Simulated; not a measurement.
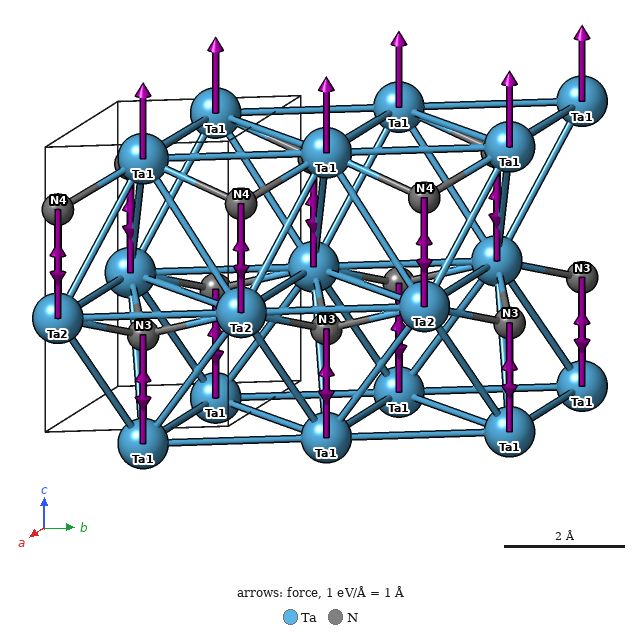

Starting geometry of solid TaN (set up in P6_3mc) (coarse preliminary run) with the computed forces as purple arrows. Style: ball-and-stick. Shown: the cell of the calculation, repeated 2 × 3 × 1 with one cell outlined, slightly off an axis.

Case: the second end member.

These are results of an electronic-structure code, DFT PBE, scalar-relativistic, plane waves, PAW, not measurements. Set-up: plane-wave cutoff 420 eV; k-point mesh 6 × 6 × 4; occupations gaussian; smearing width 0.1 eV; no spin polarisation; cell and atoms relaxed; force threshold 0.05 eV/Å; at most 80 steps.

What follows when this structure is relaxed?

Answer. It isn't relaxed: the largest force vector, on Ta atoms, is 1.33 eV/Å. The atoms end up moving mostly along the starting forces (cosine between the two patterns 1.00). After 10 accepted moves (12 points after the start) the energy has fallen by 1231 meV per atom. The largest force component goes from 1.3 to 0.0061 eV/Å. The pressure goes from 123.97 to 0.07 GPa. At 2 points the geometry stayed and the basis and grid were re-selected for the new cell (energy shift of 46.8 meV per atom at most each time). The largest moves relative to the cell, 0.18 Å, are those of Ta1, Ta2, N3 and N4. Ta1 goes along +c. By element the largest moves are Ta 0.18 Å, N 0.18 Å. The drawn cell changes as follows: a = b 3.079 → 3.150 Å (+2.3 %), c 4.936 → 6.105 Å (+23.7 %); the volume changes by +29.4 %. Near-neighbour distances that change, for instance: Ta1–Ta2 3.042 → 3.553 Å, Ta1–N4 1.872 → 2.113 Å, Ta1–N3 1.883 → 1.976 Å, Ta1–Ta1 3.079 → 3.150 Å. Bond angles that change, for instance: Ta1–N4–Ta1 110.7° → 96.4°, Ta1–N4–Ta2 108.2° → 120.6°. The space group stays P6_3mc (No. 186). The run took 7.4 s on 2 threads of AMD EPYC 9R45 96-Core Processor (Zen 5) (shared host), peak memory 0.41 GiB.
